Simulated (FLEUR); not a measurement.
**PtTe: 7 runs along one coordinate**

System: PtTe (R-3m, 4 atoms in the cell).
Method: Kohn-Sham DFT of a periodic cell, PBEsol, all-electron, no spin polarisation (FLEUR MaX-R8.1 (later development tree)).

The 7 runs differ only in the geometry, by an even scaling of the cell at fixed fractional positions. The structure derives from an entry of the Crystallography Open Database.

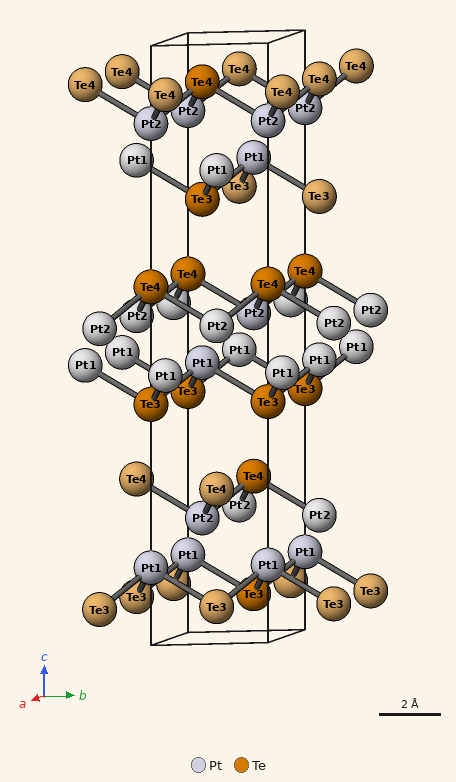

Figure 1. The structure of run 4 (ball-and-stick view of the cell 3 times as large as that of the calculation, set on its symmetry axes, seen slightly off an axis; neighbours outside the cell are drawn fainter; atoms are numbered from 1 in the order of the input). An atom can appear more than once, as a periodic image.

## Input of run 4
```
<?xml version="1.0" encoding="UTF-8" standalone="no"?>
<fleurInput fleurInputVersion="0.39">
   <comment>
      TePt                                                                                                
   </comment>
   <calculationSetup>
      <cutoffs Kmax="4.95" Gmax="15.3" GmaxXC="15.3" numbands="0"/>
      <scfLoop itmax="60" minDistance="0.00001" maxIterBroyd="15" imix="Anderson" alpha="0.05" precondParam="0.0" spinf="2.0" sdNocoIR="T"/>
      <coreElectrons ctail="T" frcor="F" kcrel="0" coretail_lmax="0"/>
      <xcFunctional name="PBEs" relativisticCorrections="F"/>
      <magnetism jspins="1"/>
      <soc l_soc="F" theta="0.0" phi="0.0" spav="F"/>
      <expertModes spex="0" secvar="F"/>
      <geometryOptimization l_f="T" forcealpha="1.0" forcemix="BFGS" epsdisp="0.0005" epsforce="0.0002"/>
      <ldaU l_linMix="F" mixParam="0.05" spinf="1.0"/>
   </calculationSetup>
   <cell>
      <bzIntegration valenceElectrons="80.0" mode="hist" fermiSmearingEnergy="0.00183747">
         <kPointListSelection listName="default-1"/>
         <!-- k-points included here -->
         <xi:include xmlns:xi="http://www.w3.org/2001/XInclude" href="kpts.xml"> </xi:include>
      </bzIntegration>
      <!-- symmetry operations included here -->
      <xi:include xmlns:xi="http://www.w3.org/2001/XInclude" href="sym.xml"> </xi:include>
      <bulkLattice scale="1.0">
         <bravaisMatrix>
            <row-1>    3.7446172763025602     2.1619557925258204    12.5875289817235796</row-1>
            <row-2>   -3.7446172763025602     2.1619557925258204    12.5875289817235796</row-2>
            <row-3>    0.0000000000000000    -4.3239115850516407    12.5875289817235796</row-3>
         </bravaisMatrix>
      </bulkLattice>
   </cell>
   <atomSpecies>
      <species name="Platinum (Pt)" element="Pt" atomicNumber="78">
         <mtSphere radius="2.31" gridPoints="787" logIncrement="0.017"/>
         <atomicCutoffs lmax="10" lnonsphr="10"/>
         <electronConfig flipSpins="F">
            <coreConfig>(1s1/2) (2s1/2) (2p1/2) (2p3/2) (3s1/2) (3p1/2) (3p3/2) (4s1/2) (3d3/2) (3d5/2) (4p1/2) (4p3/2) (4d3/2) (4d5/2) (4f5/2) (4f7/2)</coreConfig>
            <valenceConfig>(5s1/2) (5p1/2) (5p3/2) (6s1/2) (5d3/2) (5d5/2)</valenceConfig>
            <stateOccupation state="(6s1/2)" spinUp="0.500000" spinDown="0.500000"/>
            <stateOccupation state="(5d3/2)" spinUp="1.800000" spinDown="1.800000"/>
            <stateOccupation state="(5d5/2)" spinUp="2.700000" spinDown="2.700000"/>
         </electronConfig>
         <energyParameters s="6" p="6" d="5" f="5"/>
         <lo type="SCLO" l="0" n="5" eDeriv="0"/>
         <lo type="SCLO" l="1" n="5" eDeriv="0"/>
         <lo type="SCLO" l="1" n="5" eDeriv="1"/>
         <lo type="SCLO" l="2" n="5" eDeriv="2"/>
         <lo type="SCLO" l="3" n="5" eDeriv="2"/>
      </species>
      <species name="Tellurium (Te)" element="Te" atomicNumber="52">
         <mtSphere radius="1.98" gridPoints="675" logIncrement="0.019"/>
         <atomicCutoffs lmax="8" lnonsphr="8"/>
         <electronConfig flipSpins="F">
            <coreConfig>(1s1/2) (2s1/2) (2p1/2) (2p3/2) (3s1/2) (3p1/2) (3p3/2) (4s1/2) (3d3/2) (3d5/2)</coreConfig>
            <valenceConfig>(4p1/2) (4p3/2) (5s1/2) (4d3/2) (4d5/2) (5p1/2) (5p3/2)</valenceConfig>
            <stateOccupation state="(5p1/2)" spinUp="0.666667" spinDown="0.666667"/>
            <stateOccupation state="(5p3/2)" spinUp="1.333333" spinDown="1.333333"/>
         </electronConfig>
         <energyParameters s="5" p="5" d="5" f="4"/>
         <lo type="SCLO" l="1" n="4" eDeriv="0"/>
         <lo type="SCLO" l="1" n="4" eDeriv="1"/>
         <lo type="SCLO" l="2" n="4" eDeriv="0"/>
         <lo type="SCLO" l="2" n="4" eDeriv="1"/>
         <lo type="SCLO" l="0" n="5" eDeriv="2"/>
         <lo type="SCLO" l="3" n="4" eDeriv="2"/>
      </species>
   </atomSpecies>
   <atomGroups>
      <atomGroup species="Platinum (Pt)">
         <relPos label="                   1">.1296666667 .1296666667 .1296666667</relPos>
         <relPos label="                   2">-.1296666667 -.1296666667 -.1296666667</relPos>
         <force calculate="T" relaxXYZ="TTT"/>
      </atomGroup>
      <atomGroup species="Tellurium (Te)">
         <relPos label="                   3">.4020000000 .4020000000 .4020000000</relPos>
         <relPos label="                   4">-.4020000000 -.4020000000 -.4020000000</relPos>
         <force calculate="T" relaxXYZ="TTT"/>
      </atomGroup>
   </atomGroups>
   <output dos="F" band="F" slice="F">
      <checks vchk="F" cdinf="F"/>
      <bandDOS minEnergy="-.5*Htr" maxEnergy="0.5*Htr" sigma="0.015" storeEVData="T"/>
      <vacuumDOS vacdos="F" integ="F" star="F" nstars="0" locx1="0.0" locy1="0.0" locx2="0.0" locy2="0.0" nstm="0" tworkf="0.0"/>
      <unfoldingBand unfoldBand="F" supercellX="1" supercellY="1" supercellZ="1"/>
      <plotting iplot="0" polar="F">
         <plot TwoD="T" vec1="  1.0  0.0  0.0" vec2="  0.0  1.0  0.0" vec3="  0.0  0.0  1.0" zero="  0.0  0.0  0.0" file="plot"/>
      </plotting>
      <chargeDensitySlicing numkpt="0" minEigenval="0.0" maxEigenval="0.0" nnne="0" pallst="F"/>
      <specialOutput eonly="F"/>
      <moessbauerParams electricFieldGradient="T" isomerShift="T" coreHyperfine="T" valenceHyperfine="T"/>
      <magneticCircularDichroism mcd="F" energyLo="-10.0" energyUp="0.0"/>
   </output>
  <!-- We include the file relax.xml here to enable relaxations (see documentation) -->
  <xi:include xmlns:xi="http://www.w3.org/2001/XInclude" href="relax.xml"> <xi:fallback/> </xi:include>
</fleurInput>
```

Command:
```bash
inpgen -f crystal.txt -profile fastHighL; mpirun -n 4 fleur_MPI -pe_per_kpt 1
```

Run 3 has the same physical settings and fractional positions; its lattice vectors (Å) are:
```
   1.968267    1.136379    6.616327
  -1.968267    1.136379    6.616327
   0.000000   -2.272759    6.616327
```

## Results, with one run withheld

```tsv
run	volume per atom (Å³)	free energy per atom, from the lowest run given (meV)
1	21.292	35.15
2	21.745	14.36
3	22.198	?
4	22.651	0.00
5	23.104	4.38
6	23.557	15.29
7	24.010	31.95
```

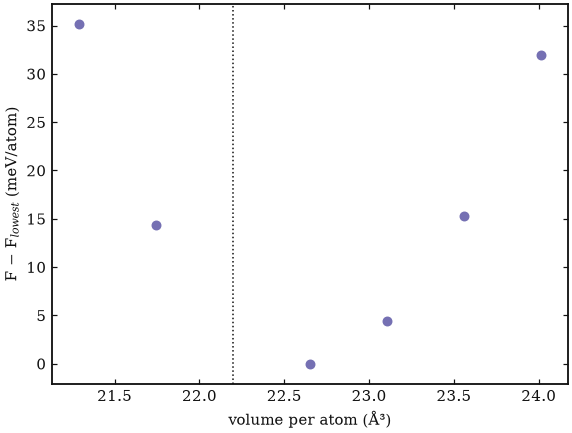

Figure 2. Free energy per atom of the runs given; the dotted line marks run 3.

Estimate the energy of run 3 from the others.

A cubic polynomial in V^(−2/3) (the Birch–Murnaghan form), fitted to the 6 runs given, misses them by at most 0.01 meV per atom. With x = V^(−2/3) − 0.12476 Å⁻², it reads F = 0.112 − 912.38 x + 1.331e+06 x² + 6.1299e+06 x³ (meV per atom). At run 3 it gives 3.01 meV per atom, and the run itself gives 3.01. The fit has its minimum at 22.600 Å³ per atom, where V d²F/dV² gives 132 GPa. Cell shape and fractional positions are held, so this is the stiffness under even scaling; the relaxed bulk modulus wasn't computed and can be far lower in a crystal of layers, chains or molecules like this one.

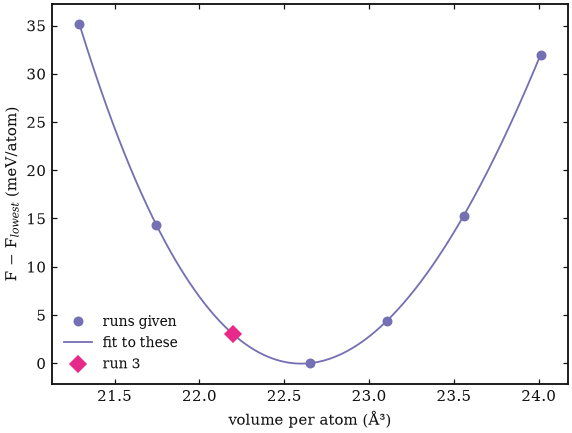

Figure 3. The fit and the withheld run.

## Output (run 3)
```
Welcome to FLEUR        (www.flapw.de)
      MaX-Release 8.1          (www.max-centre.eu)

 ========== k-point set info ==========
 Selected k-point list: default-1
 k-point list type: mesh
 8 x 8 x 8
 Number of k points: 65

 ------------Calculation Setup---------------------------
 Number of MPI-tasks      :            4
 Number of PE/node        :            4
 Number of OMP-threads    :            1
 Using exactly            1  PE per kpt
 k-points in parallel     :            4
 pe's per k-point         :            1
 No of k-point loops      :           16
 Info/Warning             : your k-point parallelism is not fully load-balanced
 Using exactly            1  PE per kpt
 Using exactly            1  PE per kpt
 Using exactly            1  PE per kpt
 Eigenvalue solver        :       lapack
 Number of basis functions:         1408
 Approximate size of matrices (H+S) per k-point:         0.030 GB
 --------------------------------------------------------

 Iteration:     1   Distance:      12.39173061 me/bohr^3

 Iteration:     2   Distance:      11.06125646 me/bohr^3

 Iteration:     3   Distance:       5.71369374 me/bohr^3

 Iteration:     4   Distance:       2.58577496 me/bohr^3

 Iteration:     5   Distance:       1.92226955 me/bohr^3

 Iteration:     6   Distance:       0.91470384 me/bohr^3

 Iteration:     7   Distance:       0.17657709 me/bohr^3

 Iteration:     8   Distance:       0.14707627 me/bohr^3

 Iteration:     9   Distance:       0.03386664 me/bohr^3

 Iteration:    10   Distance:       0.02921952 me/bohr^3

 Iteration:    11   Distance:       0.00531895 me/bohr^3

 Iteration:    12   Distance:       0.00185185 me/bohr^3

 Iteration:    13   Distance:       0.00128771 me/bohr^3

 Iteration:    14   Distance:       0.00015382 me/bohr^3

 Iteration:    15   Distance:       0.00015853 me/bohr^3

 Iteration:    16   Distance:       0.00013919 me/bohr^3

 Iteration:    17   Distance:       0.00007491 me/bohr^3

 Iteration:    18   Distance:       0.00002825 me/bohr^3

 Iteration:    19   Distance:       0.00001365 me/bohr^3

 Iteration:    20   Distance:       0.00000223 me/bohr^3

 ********************************************************************
 Run finished successfully
 Stop message:
   all done
 ********************************************************************
```

Notes: Spin–orbit coupling is left out, which matters for Pt.

Wall-clock times with 4 atoms in the input, where recorded: PBEsol equation of state (5 runs), 2.8 to 23 min each on 1 to 4 threads or MPI ranks; PBEsol single point, 36 min on one thread. They ran on AMD EPYC 9R45 (Zen 5) or Arm Neoverse V1. Launch command of the longest: `inpgen -f crystal.txt -profile fastHighL; fleur_MPI`. This isn't a like-for-like benchmark. The hosts were shared, so the times are rough.
